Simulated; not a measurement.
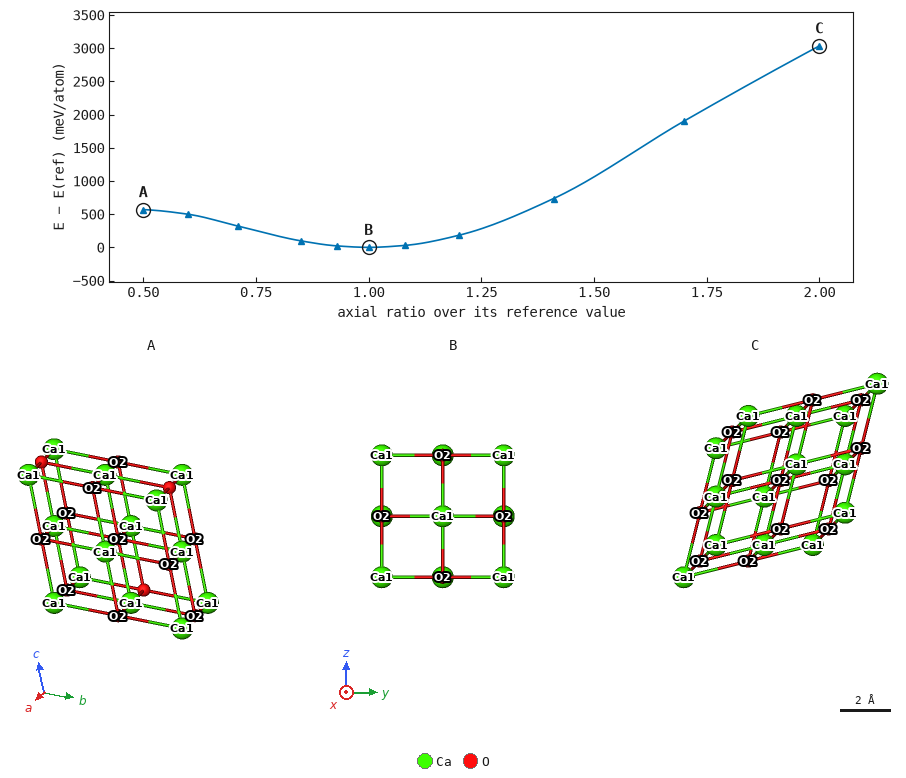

Energy scan for solid CaO (Fm-3m), in which the ratio of the cell's length along [111] to its lengths across, counted as 1 for the reference, is changed at fixed volume (a trigonal path), with the atoms kept at their fractional coordinates. x, y and z are the Cartesian axes of the input. The lettered frames are marked on the plot. A ball-and-stick model of the conventional cell (4 times the calculation's cell), seen along the a axis. Lengths and directions refer to the drawn axes.

Theory: DFT PBE, scalar-relativistic, plane waves, PAW. Settings: plane-wave cutoff 420 eV; k-point mesh 10 × 10 × 10; occupations gaussian; smearing width 0.05 eV; no spin polarisation. Energies (free energies at the smearing named) are counted from the cell as listed in its source, which wasn't relaxed.

Read off the main features of the energy profile.

Of the computed points the lowest is at the relative ratio 1.00, 0 meV/atom. The unrelaxed reference is under a pressure of −4.0 GPa. The distortion takes the space group from Fm-3m to R-3m, except for Pm-3m at 0.50. At the relative ratio 2.00 the cell of the drawing goes a 4.898 → 5.498 Å, b 4.898 → 5.498 Å, c 4.898 → 5.498 Å, α 90.0° → 60.0°, β 90.0° → 60.0°, γ 90.0° → 60.0°. The band gap on the mesh, 3.66 eV in the reference, closes at 1.70, 2.00.

Timing: 11 of the runs behind this (PBE single point; inputs of 2 atoms) took 0.92 to 3.5 s of wall time each (median 2.2 s), on one thread of Arm Neoverse V2. Launch command: `dft run input.yaml --threads 1 --pin off --max-ram 2560MiB --backend cpu --events-out ev --progress --plain --runs-dir out`. The hosts were shared with other jobs. The program was a development build.
